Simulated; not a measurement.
N

```yaml
crystal:
  lattice:
    - [0.00000, 5.54227, 0.00000]
    - [0.00000, 0.00000, 5.84936]
    - [6.15645, 0.00000, 0.00000]
  atoms:
    - { symbol: N, position: [0.00006, 0.00006, 0.00006] }
    - { symbol: N, position: [0.99994, 0.50006, 0.49994] }
    - { symbol: N, position: [0.49994, 0.99994, 0.50006] }
    - { symbol: N, position: [0.50006, 0.49994, 0.99994] }
```

Space group Fmmm (the run itself found P212121); changed on purpose from its base cell (strain +0.0525 x Voigt [1, -1, 0, 0, 0, 0], atoms carried along); spin-polarised.

Level of theory: DFT PBEsol, scalar-relativistic, plane waves, PAW.

Core electrons are frozen (PAW), and the valence fields are smoothed inside the atomic spheres.

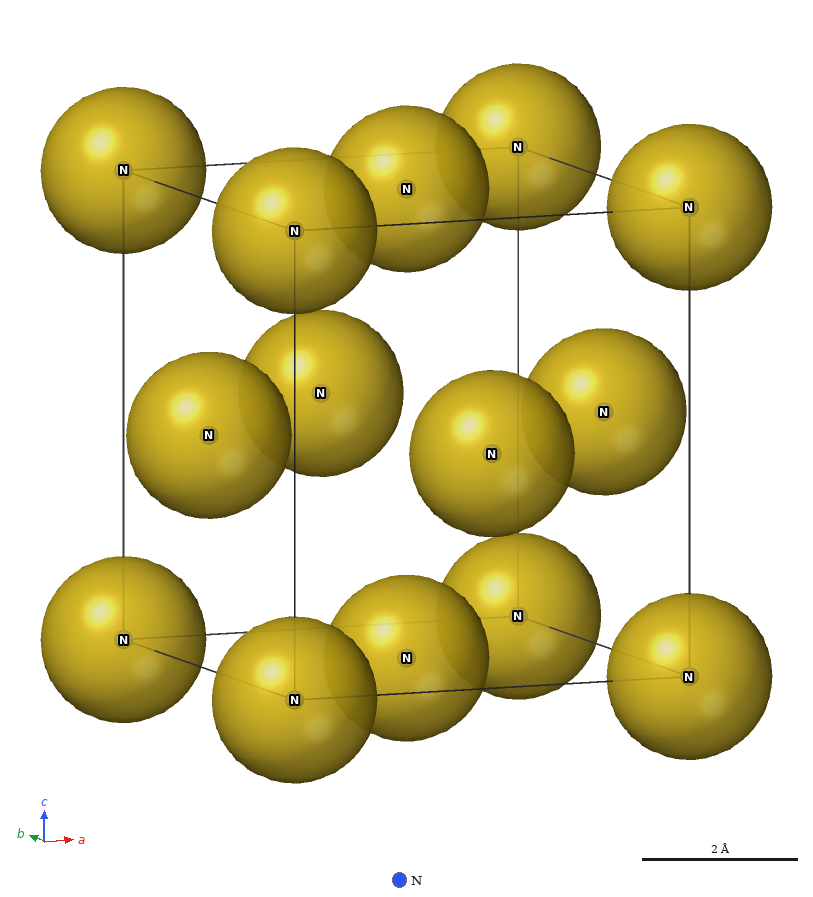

Figure 1. Isosurface of the spin density (up minus down) at +0.1 e/Å³ (yellow), seen slightly off an axis.

### Describe the spin distribution.

The largest spin moments sit on N: +2.9 μB (×4) in one cell of 4 atoms: parallel main moments (a ferromagnetic arrangement) in this solution. The cell of the calculation (4 atoms) carries 12.0 μB of net spin moment.

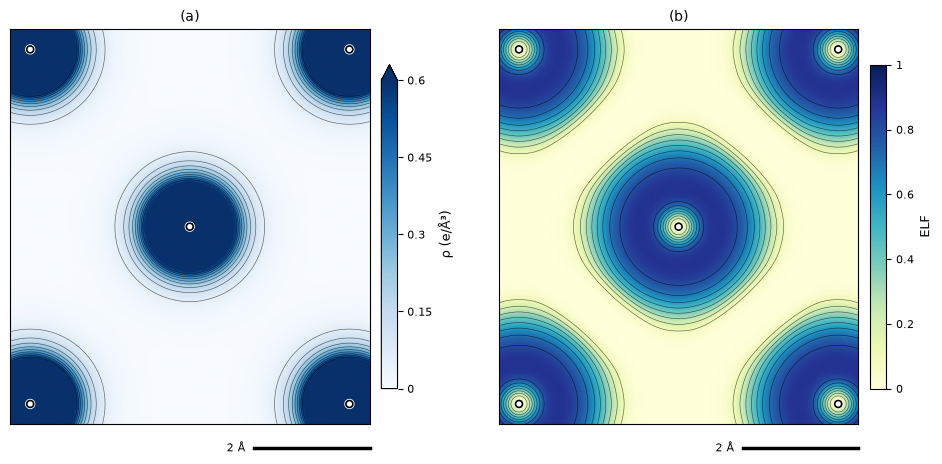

Figure 2. (a) valence pseudo-density; (b) electron localisation function on the (010) plane of the conventional cell. Circles mark the nuclei in the plane (N).

### What does the map show?

Atoms in the plane: N.
N–N (4.14 Å): the density is about 0.005 e/Å³ at the midpoint; the ELF is about 0 at the midpoint (no localised pair shows between them).
The density dies away to nearly zero in the voids.

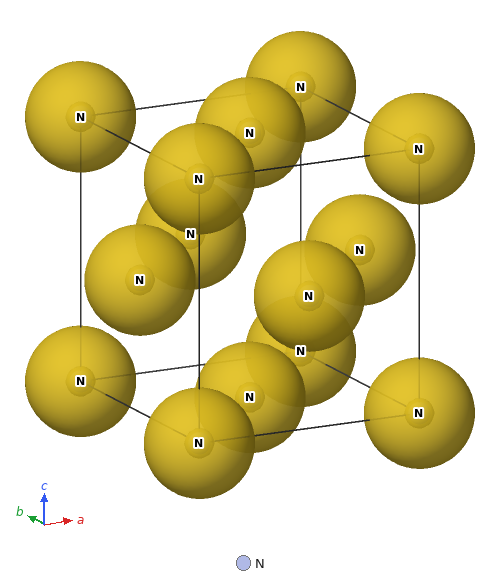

Figure 3. Isosurface of the ELF at 0.65 (yellow), seen at an oblique angle. Core shells and regions of very low density are left out.

### What do the ELF domains correspond to?

The ELF exceeds this value in four regions wrapped around N (the valence shell of each), counted in one cell of 4 atoms. Any copies at cell faces, edges or corners count once. Profiles from the grid: N–N (4.03 Å): the ELF is about 0 at the midpoint (no localised pair shows between them).

### Does the calculation make it a metal, or give it a gap?

It is gapped, with a Kohn–Sham gap of 3.3 eV on the k-point mesh (the band edges may lie off the mesh, which would make the gap smaller).

Run time: the PBEsol single point behind this (4 atoms in its input) needed 17 s of wall time on one thread of Arm Neoverse V2, with a peak memory of 0.43 GiB. The command was `dft run input.yaml --threads 1 --pin off --max-ram 2560MiB --backend cpu --events-out ev --progress --plain --runs-dir out`. The host was shared with other jobs. The program was a development build.
